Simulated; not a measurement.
Given this structure:

```cif
data_structure
_symmetry_space_group_name_H-M 'P 1'
_symmetry_Int_Tables_number 1
_cell_length_a 7.6190
_cell_length_b 8.1411
_cell_length_c 4.0882
_cell_angle_alpha 90.000
_cell_angle_beta 90.000
_cell_angle_gamma 90.000
_cell_volume 253.58
loop_
_atom_site_label
_atom_site_type_symbol
_atom_site_fract_x
_atom_site_fract_y
_atom_site_fract_z
_atom_site_occupancy
Si1 Si 0.93375 0.34477 0.99528 1
Si2 Si 0.43375 0.15523 0.49528 1
Si3 Si 0.56625 0.34477 0.99528 1
Si4 Si 0.06625 0.15523 0.49528 1
O1 O 0.00000 0.00000 0.28836 1
O2 O 0.58285 0.18989 0.75925 1
O3 O 0.25000 0.12635 0.67557 1
O4 O 0.41715 0.31011 0.25925 1
O5 O 0.75000 0.37365 0.17557 1
O6 O 0.08285 0.31011 0.25925 1
O7 O 0.50000 0.00000 0.28836 1
O8 O 0.91715 0.18989 0.75925 1
Si5 Si 0.93375 0.84477 0.49528 1
Si6 Si 0.43375 0.65523 0.99528 1
Si7 Si 0.56625 0.84477 0.49528 1
Si8 Si 0.06625 0.65523 0.99528 1
O9 O 0.00000 0.50000 0.78836 1
O10 O 0.58285 0.68989 0.25925 1
O11 O 0.25000 0.62635 0.17557 1
O12 O 0.41715 0.81011 0.75925 1
O13 O 0.75000 0.87365 0.67557 1
O14 O 0.08285 0.81011 0.75925 1
O15 O 0.50000 0.50000 0.78836 1
O16 O 0.91715 0.68989 0.25925 1
```

Q: Work out the structure from the coordinates.

A: The material is SiO2. It takes space group Ama2 (No. 40) on a base-centred orthorhombic lattice. It has 24 atoms to the cell (8 Si, 16 O). Si bonds to four O in a tetrahedral arrangement at 1.59 to 1.60 Å. O bonds to two Si in a bent arrangement at 1.59 to 1.60 Å. The bonds build a three-dimensional framework.

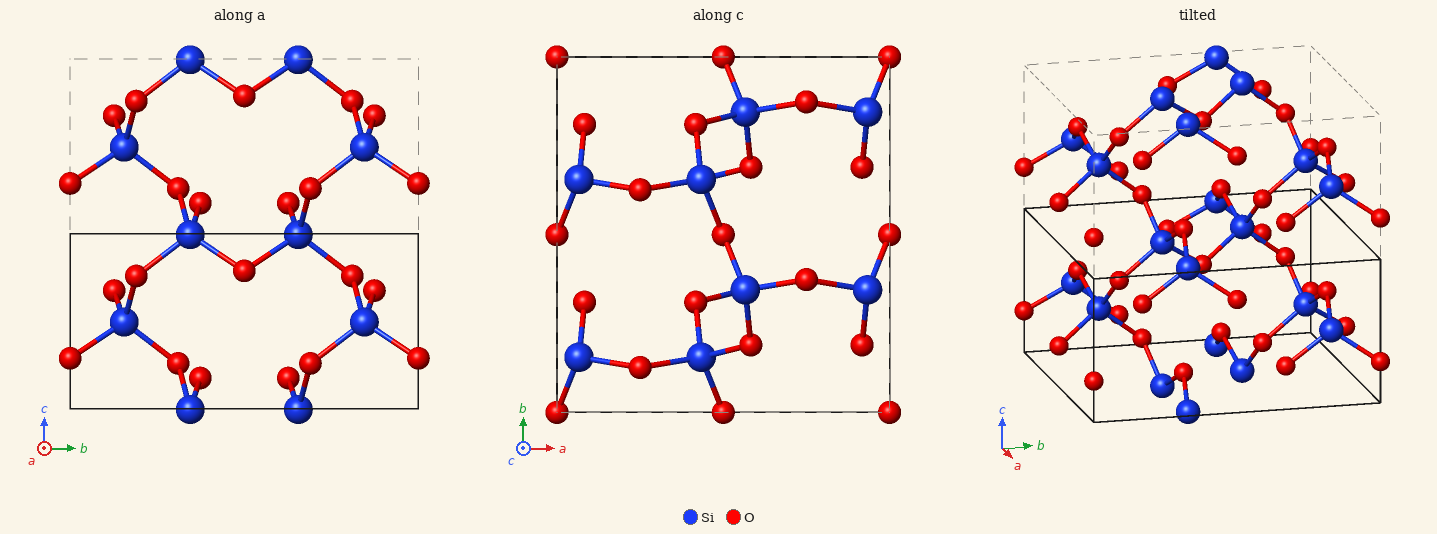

The figure gives a ball-and-stick picture of the atoms, viewed along the a axis, along the c axis and slightly off an axis. The picture spans 1×1×2 cells, one conventional unit cell being drawn with solid lines. Colours: silicon blue, oxygen red.

It goes back to a structure listed in the Materials Project. It was relaxed with DFT r2SCAN, scalar-relativistic, plane waves, PAW under a constraint or pressure on the cell, so some stress remains.

At this level of theory the run's own cell isn't at rest (compressed, at 20 GPa), so its distances can differ from those at equilibrium, the more so the softer the solid.

The run behind this (12 atoms in its input) needed 2.3 min on 2 threads of AMD EPYC 7R43 (Zen 3), with a peak memory of 0.89 GiB. Launch command: `dft run input.yaml --threads 2 --pin off --max-ram 5120MiB --backend cpu --events-out ev --progress --plain --runs-dir out`. The host was shared with other jobs. The program was a development build.
